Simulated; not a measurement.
System: Ta, space group Im-3m (No. 229).

Starting cell:
```cif
data_structure
_symmetry_space_group_name_H-M 'P 1'
_symmetry_Int_Tables_number 1
_cell_length_a 2.8409
_cell_length_b 2.8409
_cell_length_c 2.8409
_cell_angle_alpha 109.471
_cell_angle_beta 109.471
_cell_angle_gamma 109.471
_cell_volume 17.65
loop_
_atom_site_label
_atom_site_type_symbol
_atom_site_fract_x
_atom_site_fract_y
_atom_site_fract_z
_atom_site_occupancy
Ta1 Ta 0.00000 0.00000 0.00000 1
```

Input of one of the runs behind the figure:
```
crystal:
  lattice:
    - [-1.6274935862, 1.6274935862, 1.6274935862]
    - [1.6274935862, -1.6274935862, 1.6274935862]
    - [1.6274935862, 1.6274935862, -1.6274935862]
  atoms:
    - { symbol: Ta, position: [0.0, 0.0, 0.0] }
basis:
  ecutwfc: 420
kpoints:
  mp_grid: { grid: [18, 18, 18] }
hamiltonian:
  xc: pbesol
scf:
  occupations: { method: gaussian, width: 0.1 }
output:
  forces: true
  stress: true
  eigenvalues: true
relax:
  adjacent_minimum: "off"
  f_tol: 0.008
  max_steps: 50
  cell: { stress_tol: 0.08, p_target: 5.0 }
```

Command:
```bash
dft run input.yaml --threads 1 --pin off --max-ram 2560MiB --backend cpu --events-out ev --progress --plain --runs-dir out
```

Calculation: volume, enthalpy and cell of a crystal along a series of hydrostatic pressures at zero temperature, keeping its symmetry; changes are against the given cell; the k mesh follows the cell and the gap; plane waves with PAW datasets, Γ-centred k mesh. Level: PBEsol, no spin polarisation.

wave cutoff 420 eV; occupations Gaussian; k mesh at zero pressure 18×18×18; smearing width at zero pressure 0.1 eV.

The change of b equals the change of a; the change of c equals the change of a.

Predict the volume change and change of a against applied pressure. The applied pressure takes the values −2, 0, 2, 5, 10, 20, 40 GPa.

The volume change falls from 1.03 % at applied pressure −2 GPa to −13.53 % at 40 GPa. The change of a falls from 0.34 % at applied pressure −2 GPa to −4.73 % at 40 GPa. The solid is metallic at every point.

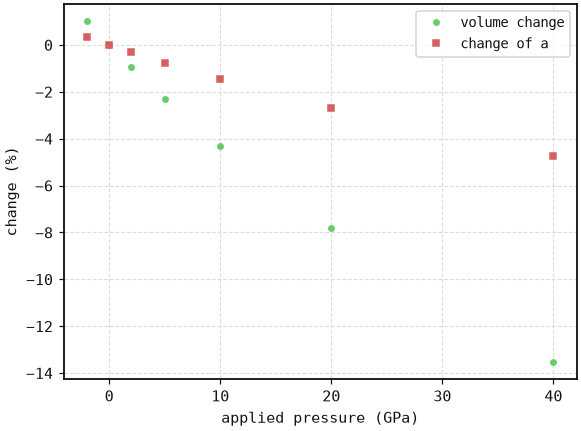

Timing: 7 timed runs behind this took 8.1 to 18 s of wall time each (median 15 s), on one thread of Intel Xeon Platinum 8259CL (Skylake/Cascade Lake). Of these: PBEsol cell relaxation, 17 s. The hosts were shared with other jobs. The program was a development build.
